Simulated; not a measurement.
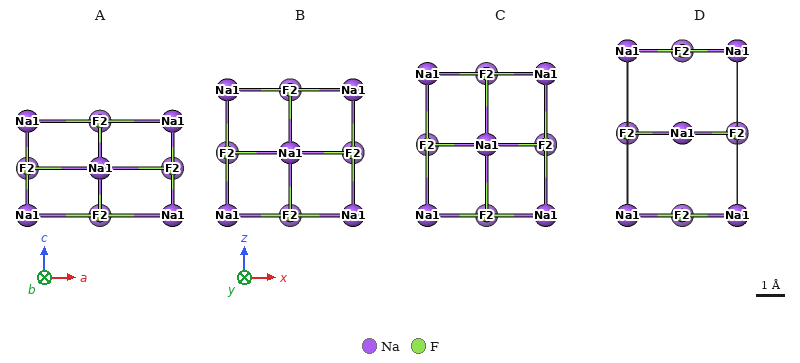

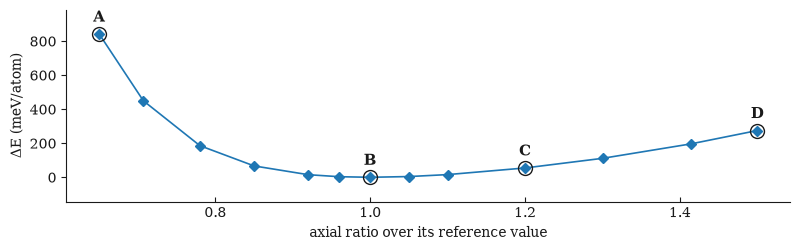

Solid NaF (Fm-3m): the ratio of the cell's length along z to its lengths across, counted as 1 for the reference, is changed at fixed volume (a tetragonal or Bain path), with the atoms kept at their fractional coordinates. x, y and z are the Cartesian axes of the input. The lettered frames are marked on the plot. Style: ball-and-stick. Shown: the conventional cell (4 times the calculation's cell), along the b axis. Lengths and directions refer to the drawn axes.

The calculation used DFT PBEsol, scalar-relativistic, plane waves, PAW. Set-up: plane-wave cutoff 420 eV; k-point mesh 10 × 10 × 10; occupations gaussian; smearing width 0.05 eV; no spin polarisation. Energies (free energies at the smearing named) are counted from the cell as listed in its source, which wasn't relaxed.

What does the scan show?

The lowest computed point lies at the relative ratio 1.00 (0 meV/atom). At the ends of the scan the energy is 842 meV/atom (0.65) and 275 meV/atom (1.50). The distortion takes the space group from Fm-3m to I4/mmm. At the relative ratio 1.50 the cell of the drawing goes a 4.647 → 4.059 Å, b 4.647 → 4.059 Å, c 4.647 → 6.089 Å.

Run times: 13 of the runs behind this (PBEsol single point; inputs of 2 atoms) needed 1.4 to 2.1 s of wall time each (median 1.4 s), on one thread of Arm Neoverse V1 or Arm Neoverse V2. Launch command: `dft run input.yaml --threads 1 --pin off --max-ram 2560MiB --backend cpu --events-out ev --progress --plain --runs-dir out`. The hosts were shared, so the times are rough. The program was a development build.
